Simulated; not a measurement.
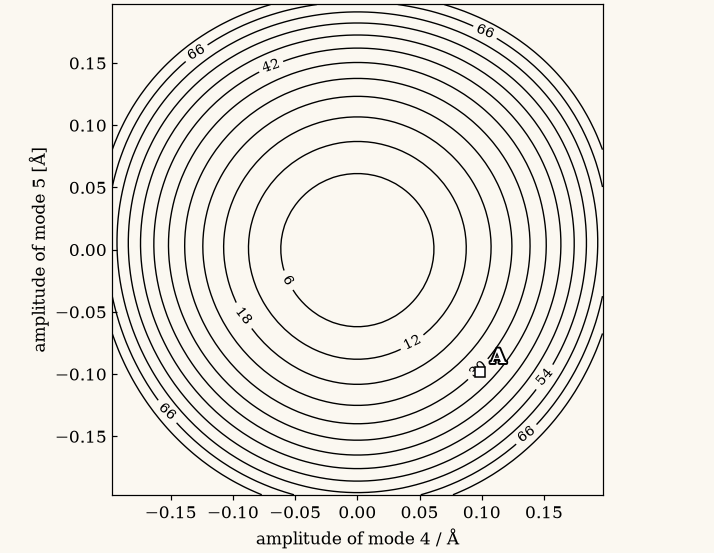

ZnS (P6_3mc, No. 186; 4 atoms in the cell). 
- The energy is mapped over two normal modes frozen in (zone-centre modes of the 4-atom cell of this scan).
- Coordinates scanned: (1) amplitude of mode 4 (69 cm⁻¹), largest displacement; (2) amplitude of mode 5 (69 cm⁻¹), largest displacement.
- Nothing is relaxed (the cell and all other modes fixed).
- The scan uses a 5 × 5 grid; 15 points were computed and 10 follow by symmetry.
- Points are written as (first, second).
- Energies: meV per cell, counted from the lowest grid point.
- Method: DFT PBEsol, scalar-relativistic, plane waves, PAW. Settings: cutoff 520 eV, k-mesh 9×9×6 in the order of the run's cell vectors, gaussian smearing 0.05 eV, no spin polarisation.

The picture shows contour lines labelled in meV (none above 72), the point A. Between grid points the surface is interpolated.

Question: Which way does the force act at A, and how strong is it?

Answer: A, at (0.099 Å, −0.099 Å), is not a stationary point. The computed force is 330 meV for each Å towards smaller values of the first coordinate and 320 meV for each Å towards larger values of the second coordinate.

The run behind this (4 atoms in its input) took 14 min of wall time on one thread of Arm Neoverse N1. Launch command: `dft run input.yaml --threads 1 --pin off --max-ram 2048MiB --backend cpu --events-out ev --progress --plain --runs-dir out`. The host was shared with other jobs. The program was a development build.
